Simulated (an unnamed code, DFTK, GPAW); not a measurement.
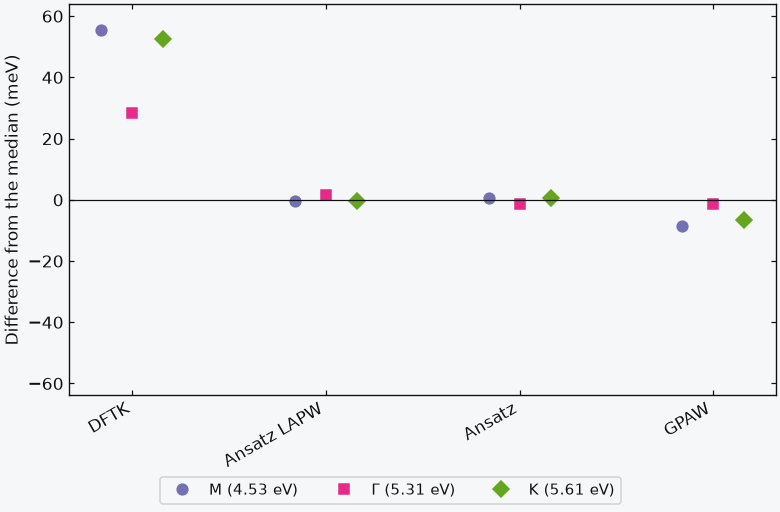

Lowest conduction level at each named k point, counted from the valence-band top at Γ, for C, space group P6_3/mmc, 12 atoms in the cell; a = 2.522 Å, c = 12.356 Å (hexagonal axes). Four runs by three programs used PBE (no spin polarisation, no spin-orbit coupling) on the same cell and 12×12×3 k mesh. The plot shows each result less the median of the plane-wave and all-electron runs, which the legend gives. The smallest gap over all k points computed is less than these values: 4.39 eV in the unnamed code, from the valence top at Γ to the conduction bottom at (0, 0.333, 0) in reduced coordinates.

What spread should one expect between these programs?

The plane-wave and all-electron programs (unnamed code, unnamed-code LAPW, GPAW and DFTK) agree within 65 meV at these points.

| program | kind | valence electrons | M (eV) | Γ (eV) | K (eV) |
| --- | --- | --- | --- | --- | --- |
| DFTK | plane waves | 48 | 4.588 | 5.336 | 5.661 |
| unnamed-code LAPW | all-electron | – | 4.532 | 5.309 | 5.608 |
| unnamed code | plane waves | 48 | 4.533 | 5.306 | 5.609 |
| GPAW | plane waves | 48 | 4.524 | 5.306 | 5.602 |

Settings. dojo.nc.sr.pbe.v0_4_1.standard.upf (PBE), 1116 eV cutoff, Fermi-Dirac smearing of 0.05 eV (DFTK). all-electron LAPW, Fermi-Dirac smearing of 0.05 eV (unnamed code). Unnamed-code PAW, 420 eV cutoff, Fermi-Dirac smearing of 0.05 eV (unnamed code). GPAW PAW data sets (gpaw-data 1.2.1), 800 eV cutoff, Fermi-Dirac smearing of 0.05 eV (GPAW).

LDA, GGA and most meta-GGA functionals understate gaps. This is a hexagonal form of diamond, not graphite.

Wall times with 12 atoms in the input: PBE single point in the unnamed code (2 runs), 2.2 to 18 s each on 4 to 8 threads. The hosts were shared with other jobs. The unnamed code was a development build.
